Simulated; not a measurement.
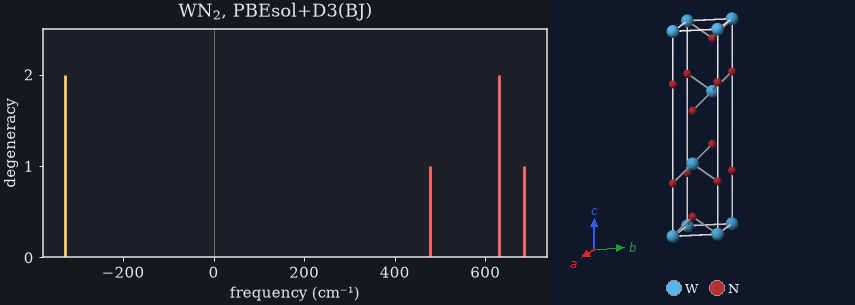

Zone-centre optical phonon frequencies (the three acoustic modes are left out) for WN₂, space group R-3m (No. 166). Imaginary frequencies are drawn as negative. The conventional cell is drawn beside the plot.

Two modes are imaginary, the softest at 327.2i cm⁻¹, so the structure is dynamically unstable. The highest mode lies at 685.5 cm⁻¹ (without the field of polar modes). The optical modes lie at 327.2i (×2), 477.4, 630.2 (×2), 685.5 cm⁻¹.

How it was computed, with an electronic-structure code: harmonic phonon frequencies at the zone centre with atoms at rest in the given cell, without the long-range term of polar modes, the three translations left out, imaginary frequencies are negative; plane waves with PAW datasets, Γ-centred k mesh. Level: PBEsol with D3(BJ), no spin polarisation.

wave cutoff 420 eV; k mesh 12×12×12; occupations Gaussian; smearing width 0.01 eV; pressure 0 GPa; phonon method linear response.

The given structure:
```yaml
crystal:
  lattice:
    - [1.49122, 0.86095, 4.60352]
    - [-1.49122, 0.86095, 4.60352]
    - [0.00000, -1.72191, 4.60352]
  atoms:
    - { symbol: W, position: [0.00000, 0.00000, 0.00000] }
    - { symbol: N, position: [0.25823, 0.25823, 0.25823] }
    - { symbol: N, position: [0.74177, 0.74177, 0.74177] }
```

Limits of the calculation: a crossing between the sampled k points may be missed.

The PBEsol+D3(BJ) phonon run behind this took 1.8 min (wall time) on one thread of Intel Xeon Platinum 8488C (Sapphire Rapids), with a peak memory of 1.1 GiB. The command was `dft run input.yaml --threads 1 --pin off --max-ram 3072MiB --backend cpu --events-out ev --progress --plain --runs-dir out`. The host was shared, and the program was a development build.
